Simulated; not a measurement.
# Nudged elastic band, with input and output: Sn₇O₁₆ (part 1 of 2)

Sn₇O₁₆ (defect cell, 23 atoms in the cell), computed with DFT PBEsol, scalar-relativistic, plane waves, PAW.

The structure derives from an entry of the Crystallography Open Database. The run did not end well. It belongs to a series of runs on one base structure; here: band between the two ends.

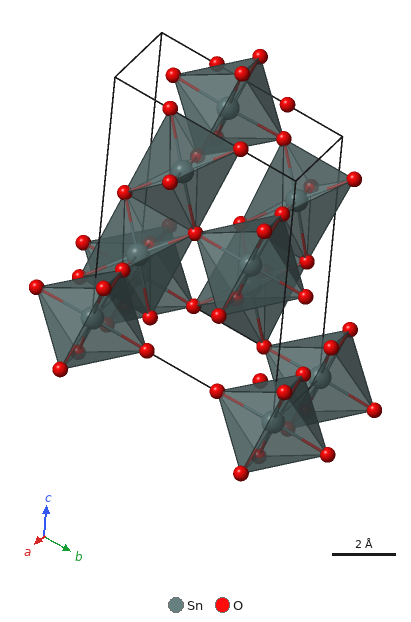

**Figure 1.** The structure as given in the input (polyhedral view of the cell of the calculation, seen slightly off an axis; polyhedra are completed across the faces of the cell).

The input:
```yaml
crystal:
  lattice:
    - [-4.7689689531, 4.7689689531, 0.0]
    - [4.7689689531, 4.7689689531, 0.0]
    - [0.0, -4.7689689531, -6.4241368598]
  atoms:
    - { symbol: Sn, position: [0.003956674, 0.003956674, 0.0079133481] }
    - { symbol: Sn, position: [0.75, 0.75, 0.5] }
    - { symbol: Sn, position: [0.496043326, 0.496043326, -0.0079133481] }
    - { symbol: Sn, position: [0.1234912185, 0.6234912185, 0.2469824369] }
    - { symbol: Sn, position: [0.8734930152, 0.3734930152, 0.7469860303] }
    - { symbol: Sn, position: [0.6265069848, 0.1265069848, 0.2530139697] }
    - { symbol: Sn, position: [0.3765087815, 0.8765087815, 0.7530175631] }
    - { symbol: O, position: [0.25, 0.5676956602, 0.5] }
    - { symbol: O, position: [0.0007163557, 0.3057326891, 0.0014327115] }
    - { symbol: O, position: [0.75, 0.0545916857, 0.5] }
    - { symbol: O, position: [0.4992836443, 0.8042999777, -0.0014327115] }
    - { symbol: O, position: [0.4316215905, 0.6239297822, 0.2478595643] }
    - { symbol: O, position: [0.1782283173, 0.3810774158, 0.7621548316] }
    - { symbol: O, position: [0.9160734857, 0.1189225842, 0.2378451684] }
    - { symbol: O, position: [0.6837620262, 0.8760702178, 0.7521404357] }
    - { symbol: O, position: [0.25, 0.9323043398, 0.5] }
    - { symbol: O, position: [0.0007163557, 0.6957000223, 0.0014327115] }
    - { symbol: O, position: [0.75, 0.4454083143, 0.5] }
    - { symbol: O, position: [0.4992836443, 0.1942673109, -0.0014327115] }
    - { symbol: O, position: [0.8162379738, 0.6239297822, 0.2478595643] }
    - { symbol: O, position: [0.5839265143, 0.3810774158, 0.7621548316] }
    - { symbol: O, position: [0.3217716827, 0.1189225842, 0.2378451684] }
    - { symbol: O, position: [0.0683784095, 0.8760702178, 0.7521404357] }
basis:
  ecutwfc: 420
kpoints:
  mp_grid: { grid: [4, 4, 4] }
hamiltonian:
  xc: pbesol
scf:
  occupations: { method: gaussian, width: 0.05 }
output:
  forces: true
neb:
  images: 5
  f_tol: 0.05
  max_iterations: 60
  order_check: false
  final_atoms:
    - { symbol: Sn, position: [0.2460432904, 0.2460432904, 0.4920865809] }
    - { symbol: Sn, position: [0.7539567096, 0.7539567096, 0.5079134191] }
    - { symbol: Sn, position: [0.5, 0.5, 0.0] }
    - { symbol: Sn, position: [0.1265089703, 0.6265089703, 0.2530179406] }
    - { symbol: Sn, position: [0.8734910297, 0.3734910297, 0.7469820594] }
    - { symbol: Sn, position: [0.6234929334, 0.1234929334, 0.2469858668] }
    - { symbol: Sn, position: [0.3765070666, 0.8765070666, 0.7530141332] }
    - { symbol: O, position: [0.2492837304, 0.5543000527, 0.4985674608] }
    - { symbol: O, position: [0.0, 0.3176959809, 0.0] }
    - { symbol: O, position: [0.7507162696, 0.0557325919, 0.5014325392] }
    - { symbol: O, position: [0.5, 0.8045916293, 0.0] }
    - { symbol: O, position: [0.4337620548, 0.6260702391, 0.2521404781] }
    - { symbol: O, position: [0.1816215767, 0.3739297609, 0.7478595219] }
    - { symbol: O, position: [0.9282283021, 0.1310774584, 0.2621549168] }
    - { symbol: O, position: [0.6660733853, 0.8689225416, 0.7378450832] }
    - { symbol: O, position: [0.2492837304, 0.9442674081, 0.4985674608] }
    - { symbol: O, position: [0.0, 0.6823040191, 0.0] }
    - { symbol: O, position: [0.7507162696, 0.4456999473, 0.5014325392] }
    - { symbol: O, position: [0.5, 0.1954083707, 0.0] }
    - { symbol: O, position: [0.8183784233, 0.6260702391, 0.2521404781] }
    - { symbol: O, position: [0.5662379452, 0.3739297609, 0.7478595219] }
    - { symbol: O, position: [0.3339266147, 0.1310774584, 0.2621549168] }
    - { symbol: O, position: [0.0717716979, 0.8689225416, 0.7378450832] }
  climbing: immediate
```

Launched with:
```bash
dft run input.yaml --threads 4 --pin off --max-ram 9216MiB --backend cpu --events-out ev --progress --plain --runs-dir out
```

Output:
```
Warning: neb: disabling space-group detection — the band's intermediate images generally break the endpoint symmetry, so no spatial operation reduces the k-mesh or symmetrises the density, except that a semilocal band can use its path's symmetry ahead of convergence; time reversal is kept, so that k and −k are solved as one point where they differ and the mesh holds both, and exact exchange and, on two spinor components, a DFT+U term hold to it where the run has them: on two components no moment then forms, and a state that bears one, which a typed moment (crystal.atoms[].spin; refused beside efield: under a hybrid functional) reaches, can lie lower, under hf by electronvolts; crystal.symmetry.detect: false (a key that needs symmetry detection or time reversal refuses this as the deck is read) with time_reversal: false beside it drops time reversal too
Engine: dft, aarch64-unknown-linux-gnu
Pseudopotentials: kind: paw
Pseudopotential: Sn, paw, valence charge 14, recommended cutoff 420 eV (normal), Sn.paw
Pseudopotential: O, paw, valence charge 6, recommended cutoff 420 eV (normal), O.paw
Functional definition: PBEsol
  exchange = pbesol_x
  correlation = pbesol_c
parallel-image band execution: 4 concurrent image workers
NEB image 0
Crystal: 23 atoms, lattice volume = 292.209 Å³
Basis set: ecut = 420 eV, 5725 PW (Γ), exchange–correlation on 96×96×108 points (8 copies of the dense FFT grid, shifted against one another)
Bands: 120, of which v1, the nominal top of the filled ones, is band 97 counted from 1 (96 counted from 0)
Symmetry: 1 space group operations
k-points: 36 of 64 (time reversal used)
Non-local potential: Sn, projectors of the file, l = 0: 2, l = 1: 2, l = 2: 2, l = 3: 2
Non-local potential: O, projectors of the file, l = 0: 2, l = 1: 2, l = 2: 1
PAW form: soft (Blöchl's): semilocal exchange-correlation on the pseudo side does not see the compensation charge
PAW frozen core: Sn, regenerated for the run's functional, and the local potential with it (the file was generated under x = pbe(κ = 0.804, μ = 0.2195149727645171), c = pbe(β = 0.06672455060314922))
PAW frozen core: O, regenerated for the run's functional, and the local potential with it (the file was generated under x = pbe(κ = 0.804, μ = 0.2195149727645171), c = pbe(β = 0.06672455060314922))
PAW one-centre angular grid: Sn, 590 points (default); XC on 64 Gauss nodes
PAW one-centre angular grid: O, 110 points (default); XC on 64 Gauss nodes
Initial density: superposition of atomic densities (neutral atoms: chi_scale 0, normalization atom), corrected by the library's trained network
Initial wavefunctions: pseudopotential atomic-orbital guess
Functional: x = pbesol(κ = 0.804, μ = 0.12345679012345678), c = pbesol(β = 0.046)
SCF iter   1: F=—  HF=-50609.789880 eV  |F-HF|=—  |Δ(HF+E_count)|=         —  Δρ=1.83e-2  dr2=8.80e-1  ethr=1.77e-3  ⟨swp⟩=5.2  Hψ=16979  notcnv=0  defer=311
preconditioner: auto → LDOS  [metal: Δε(μ)=0.006 eV  Ē_g=18.496 eV  σ=0.050 eV  W_gap=0.07  n_scr=84 (ndim 8)  ℏωp=30.3 eV  f_vac=0.054  D(μ)=17.64/eV (n_scr^D=186)  β→1.0]
SCF iter   2: F=—  HF=-50609.646746 eV  |F-HF|=—  |Δ(HF+E_count)|=   1.43e-1  Δρ=1.25e-2  dr2=2.57e-1  ethr=4.54e-4  ⟨swp⟩=2.4  Hψ=7289  notcnv=0  defer=506
SCF iter   3: F=—  HF=-50609.611729 eV  |F-HF|=—  |Δ(HF+E_count)|=   3.50e-2  Δρ=3.95e-3  dr2=3.82e-2  ethr=1.32e-4  ⟨swp⟩=2.0  Hψ=6214  notcnv=0  defer=506
SCF iter   4: F=—  HF=-50609.608212 eV  |F-HF|=—  |Δ(HF+E_count)|=   3.52e-3  Δρ=2.07e-3  dr2=6.13e-3  ethr=1.97e-5  ⟨swp⟩=2.8  Hψ=7220  notcnv=0  defer=506
SCF iter   5: F=—  HF=-50609.607406 eV  |F-HF|=—  |Δ(HF+E_count)|=   8.07e-4  Δρ=1.24e-3  dr2=5.45e-3  ethr=3.16e-6  ⟨swp⟩=2.4  Hψ=5746  notcnv=0  defer=506
SCF iter   6: F=—  HF=-50609.607298 eV  |F-HF|=—  |Δ(HF+E_count)|=   1.07e-4  Δρ=7.00e-4  dr2=2.11e-3  ethr=2.81e-6  ⟨swp⟩=1.0  Hψ=3814  notcnv=0  defer=506
SCF iter   7: F=—  HF=-50609.607244 eV  |F-HF|=—  |Δ(HF+E_count)|=   5.47e-5  Δρ=3.03e-4  dr2=3.12e-4  ethr=1.09e-6  ⟨swp⟩=1.0  Hψ=3814  notcnv=0  defer=506
SCF iter   8: F=—  HF=-50609.607234 eV  |F-HF|=—  |Δ(HF+E_count)|=   9.96e-6  Δρ=5.08e-5  dr2=9.87e-6  ethr=1.61e-7  ⟨swp⟩=1.0  Hψ=3814  notcnv=0  defer=506
SCF iter   9: F=—  HF=-50609.607086 eV  |F-HF|=—  |Δ(HF+E_count)|=   1.48e-4  Δρ=1.99e-5  dr2=1.70e-6  ethr=5.09e-9  ⟨swp⟩=2.5  Hψ=6711  notcnv=0  defer=506
SCF iter  10: F=—  HF=-50609.607086 eV  |F-HF|=—  |Δ(HF+E_count)|=   1.33e-7  Δρ=1.22e-5  dr2=5.70e-7  ethr=8.75e-10  ⟨swp⟩=2.1  Hψ=4970  notcnv=0  defer=506
SCF iter  11: F=—  HF=-50609.607086 eV  |F-HF|=—  |Δ(HF+E_count)|=   8.21e-9  Δρ=7.98e-6  dr2=2.40e-7  ethr=2.94e-10  ⟨swp⟩=1.1  Hψ=3816  notcnv=0  defer=506
SCF iter  12: F=-50609.607086 eV  HF=-50609.607086 eV  |F-HF|=3.87e-8  |Δ(HF+E_count)|=   1.05e-8  Δρ=4.49e-6  dr2=4.71e-8  ethr=5.15e-11  ⟨swp⟩=3.8  Hψ=13180  notcnv=0
SCF 1 converged in 12 iterations: F = -50609.607086 eV  dr2 = 4.71e-8
  greatest PAW one-centre occupation: 0.997 electrons in one spin orbital (limit 2), on the Sn atom at site 6 (counted from 0), in its partial waves of l = 2
NSCF: frozen V_eff on 36 k-points
NEB image 6
SCF iter   1: F=—  HF=-50609.789866 eV  |F-HF|=—  |Δ(HF+E_count)|=         —  Δρ=1.83e-2  dr2=8.80e-1  ethr=1.77e-3  ⟨swp⟩=5.2  Hψ=16954  notcnv=0  defer=321
SCF iter   2: F=—  HF=-50609.647248 eV  |F-HF|=—  |Δ(HF+E_count)|=   1.43e-1  Δρ=1.25e-2  dr2=2.57e-1  ethr=4.54e-4  ⟨swp⟩=2.4  Hψ=7285  notcnv=0  defer=506
SCF iter   3: F=—  HF=-50609.611340 eV  |F-HF|=—  |Δ(HF+E_count)|=   3.59e-2  Δρ=3.83e-3  dr2=3.68e-2  ethr=1.33e-4  ⟨swp⟩=2.1  Hψ=6164  notcnv=0  defer=506
SCF iter   4: F=—  HF=-50609.608203 eV  |F-HF|=—  |Δ(HF+E_count)|=   3.14e-3  Δρ=2.04e-3  dr2=5.89e-3  ethr=1.90e-5  ⟨swp⟩=2.5  Hψ=7141  notcnv=0  defer=506
SCF iter   5: F=—  HF=-50609.607400 eV  |F-HF|=—  |Δ(HF+E_count)|=   8.03e-4  Δρ=1.21e-3  dr2=5.15e-3  ethr=3.03e-6  ⟨swp⟩=2.3  Hψ=5820  notcnv=0  defer=506
SCF iter   6: F=—  HF=-50609.607302 eV  |F-HF|=—  |Δ(HF+E_count)|=   9.80e-5  Δρ=6.95e-4  dr2=2.07e-3  ethr=2.65e-6  ⟨swp⟩=1.0  Hψ=3814  notcnv=0  defer=506
SCF iter   7: F=—  HF=-50609.607247 eV  |F-HF|=—  |Δ(HF+E_count)|=   5.51e-5  Δρ=3.08e-4  dr2=3.18e-4  ethr=1.06e-6  ⟨swp⟩=1.0  Hψ=3814  notcnv=0  defer=506
SCF iter   8: F=—  HF=-50609.607233 eV  |F-HF|=—  |Δ(HF+E_count)|=   1.41e-5  Δρ=4.56e-5  dr2=7.47e-6  ethr=1.64e-7  ⟨swp⟩=1.0  Hψ=3814  notcnv=0  defer=506
SCF iter   9: F=—  HF=-50609.607086 eV  |F-HF|=—  |Δ(HF+E_count)|=   1.47e-4  Δρ=1.68e-5  dr2=1.18e-6  ethr=3.85e-9  ⟨swp⟩=2.5  Hψ=6913  notcnv=0  defer=506
SCF iter  10: F=—  HF=-50609.607086 eV  |F-HF|=—  |Δ(HF+E_count)|=   7.68e-8  Δρ=1.05e-5  dr2=4.37e-7  ethr=6.07e-10  ⟨swp⟩=2.6  Hψ=6669  notcnv=0  defer=506
SCF iter  11: F=—  HF=-50609.607086 eV  |F-HF|=—  |Δ(HF+E_count)|=   8.64e-9  Δρ=7.19e-6  dr2=2.07e-7  ethr=2.25e-10  ⟨swp⟩=1.0  Hψ=3814  notcnv=0  defer=506
SCF iter  12: F=-50609.607086 eV  HF=-50609.607086 eV  |F-HF|=2.48e-8  |Δ(HF+E_count)|=   1.14e-8  Δρ=3.17e-6  dr2=2.94e-8  ethr=5.15e-11  ⟨swp⟩=4.0  Hψ=12408  notcnv=0
SCF 2 converged in 12 iterations: F = -50609.607086 eV  dr2 = 2.94e-8
[... from here on the iterations of each SCF are left out, up to the last one ...]
NSCF: frozen V_eff on 36 k-points
NEB end point (image 0): max|allowed force component| = 2.894e-3 eV/Å (the criterion of neb.relax_end_points is 1.000e-2)
NEB end point (image 6): max|allowed force component| = 2.894e-3 eV/Å (the criterion of neb.relax_end_points is 1.000e-2)
NEB image 1
preconditioner: auto → LDOS  [metal: Δε(μ)=0.005 eV  Ē_g=18.504 eV  σ=0.050 eV  W_gap=0.06  n_scr=84 (ndim 8)  ℏωp=30.3 eV  f_vac=0.051  D(μ)=23.83/eV (n_scr^D=262)  β→1.0]
SCF 3 converged in 13 iterations: F = -50606.409828 eV  dr2 = 2.20e-8
NEB image 2
preconditioner: auto → LDOS  [metal: Δε(μ)=0.016 eV  Ē_g=18.570 eV  σ=0.050 eV  W_gap=0.18  n_scr=84 (ndim 8)  ℏωp=30.3 eV  f_vac=0.047  D(μ)=26.73/eV (n_scr^D=316)  β→1.0]
SCF 4 converged in 14 iterations: F = -50595.929312 eV  dr2 = 4.37e-8
NEB image 3
preconditioner: auto → LDOS  [metal: Δε(μ)=0.008 eV  Ē_g=18.691 eV  σ=0.050 eV  W_gap=0.09  n_scr=84 (ndim 8)  ℏωp=30.3 eV  f_vac=0.041  D(μ)=30.31/eV (n_scr^D=412)  β→1.0]
SCF 5 converged in 14 iterations: F = -50588.071048 eV  dr2 = 4.01e-8
NEB image 4
preconditioner: auto → LDOS  [metal: Δε(μ)=0.016 eV  Ē_g=18.571 eV  σ=0.050 eV  W_gap=0.18  n_scr=84 (ndim 8)  ℏωp=30.3 eV  f_vac=0.047  D(μ)=26.73/eV (n_scr^D=316)  β→1.0]
SCF 6 converged in 14 iterations: F = -50595.929297 eV  dr2 = 4.00e-8
NEB image 5
SCF 7 converged in 13 iterations: F = -50606.409820 eV  dr2 = 2.76e-8
NEB iter   1: max|band force component| = 4.142e1 eV/Å  barrier→ = 21.5360 eV  barrier← = 21.5360 eV  CI = image 3  Δτ_max = 0.2000 Å  (92 SCF iters)
NEB image 1
Initial density: handed on by an earlier stage of this run
Initial wavefunctions: those handed on with the density
preconditioner: auto → LDOS  [metal: Δε(μ)=0.002 eV  Ē_g=18.441 eV  σ=0.050 eV  W_gap=0.02  n_scr=84 (ndim 8)  ℏωp=30.3 eV  f_vac=0.041  D(μ)=27.92/eV (n_scr^D=380)  β→1.0]
SCF 8 converged in 14 iterations: F = -50608.078222 eV  dr2 = 6.64e-8
NEB image 2
preconditioner: auto → LDOS  [metal: Δε(μ)=0.003 eV  Ē_g=18.484 eV  σ=0.050 eV  W_gap=0.03  n_scr=84 (ndim 8)  ℏωp=30.3 eV  f_vac=0.040  D(μ)=29.30/eV (n_scr^D=396)  β→1.0]
SCF 9 converged in 15 iterations: F = -50604.154169 eV  dr2 = 2.45e-8
NEB image 3
preconditioner: auto → LDOS  [metal: Δε(μ)=0.007 eV  Ē_g=18.511 eV  σ=0.050 eV  W_gap=0.07  n_scr=84 (ndim 8)  ℏωp=30.3 eV  f_vac=0.036  D(μ)=30.17/eV (n_scr^D=412)  β→1.0]
SCF 10 converged in 13 iterations: F = -50601.462846 eV  dr2 = 1.67e-8
NEB image 4
SCF 11 converged in 15 iterations: F = -50604.154139 eV  dr2 = 2.27e-8
NEB image 5
SCF 12 converged in 14 iterations: F = -50608.078215 eV  dr2 = 8.76e-8
NEB iter   2: max|band force component| = 9.049e0 eV/Å  barrier→ = 8.1442 eV  barrier← = 8.1442 eV  CI = image 3  Δτ_max = 0.0878 Å  (71 SCF iters)
[... from here on the SCF iterations and repeated set-up lines of each step are left out, up to the last step ...]
NEB image 1
SCF 13 converged in 14 iterations: F = -50608.393563 eV  dr2 = 3.59e-8
NEB image 2
SCF 14 converged in 14 iterations: F = -50605.087387 eV  dr2 = 4.11e-8
NEB image 3
SCF 15 converged in 11 iterations: F = -50602.732959 eV  dr2 = 8.71e-8
NEB image 4
SCF 16 converged in 14 iterations: F = -50605.087376 eV  dr2 = 4.89e-8
NEB image 5
SCF 17 converged in 13 iterations: F = -50608.393562 eV  dr2 = 5.56e-8
NEB iter   3: max|band force component| = 3.469e0 eV/Å  barrier→ = 6.8741 eV  barrier← = 6.8741 eV  CI = image 3  Δτ_max = 0.0815 Å  (66 SCF iters)
NEB image 1
SCF 18 converged in 13 iterations: F = -50608.552766 eV  dr2 = 3.92e-8
NEB image 2
SCF 19 converged in 12 iterations: F = -50605.594422 eV  dr2 = 6.16e-8
NEB image 3
SCF 20 converged in 10 iterations: F = -50603.004731 eV  dr2 = 2.54e-8
NEB image 4
SCF 21 converged in 12 iterations: F = -50605.594414 eV  dr2 = 5.31e-8
NEB image 5
SCF 22 converged in 13 iterations: F = -50608.552766 eV  dr2 = 4.36e-8
NEB iter   4: max|band force component| = 1.150e0 eV/Å  barrier→ = 6.6024 eV  barrier← = 6.6024 eV  CI = image 3  Δτ_max = 0.0443 Å  (60 SCF iters)
NEB image 1
preconditioner: auto → LDOS  [metal: Δε(μ)=0.003 eV  Ē_g=18.330 eV  σ=0.050 eV  W_gap=0.03  n_scr=84 (ndim 8)  ℏωp=30.3 eV  f_vac=0.035  D(μ)=25.21/eV (n_scr^D=296)  β→1.0]
SCF 23 converged in 12 iterations: F = -50608.592121 eV  dr2 = 3.37e-8
NEB image 2
preconditioner: auto → LDOS  [metal: Δε(μ)=0.013 eV  Ē_g=18.400 eV  σ=0.050 eV  W_gap=0.15  n_scr=84 (ndim 8)  ℏωp=30.3 eV  f_vac=0.034  D(μ)=29.00/eV (n_scr^D=396)  β→1.0]
SCF 24 converged in 12 iterations: F = -50605.783051 eV  dr2 = 4.05e-8
NEB image 3
preconditioner: auto → LDOS  [metal: Δε(μ)=0.014 eV  Ē_g=18.467 eV  σ=0.050 eV  W_gap=0.16  n_scr=84 (ndim 8)  ℏωp=30.3 eV  f_vac=0.036  D(μ)=25.36/eV (n_scr^D=300)  β→1.0]
SCF 25 converged in 8 iterations: F = -50603.013830 eV  dr2 = 5.88e-8
NEB image 4
SCF 26 converged in 12 iterations: F = -50605.783050 eV  dr2 = 3.66e-8
NEB image 5
iter 1 solved again at ethr=2.30e-4 eV; its pass at ethr=3.10e-3 eV (dr2=4.46e-1 eV) is discarded
```

The PBEsol path search behind this (23 atoms in its input) was stopped at its time limit after 39 min of wall time on 4 threads of Arm Neoverse V1, with a peak memory of 4.7 GiB. The host was shared, so the time is rough. The program was a development build.
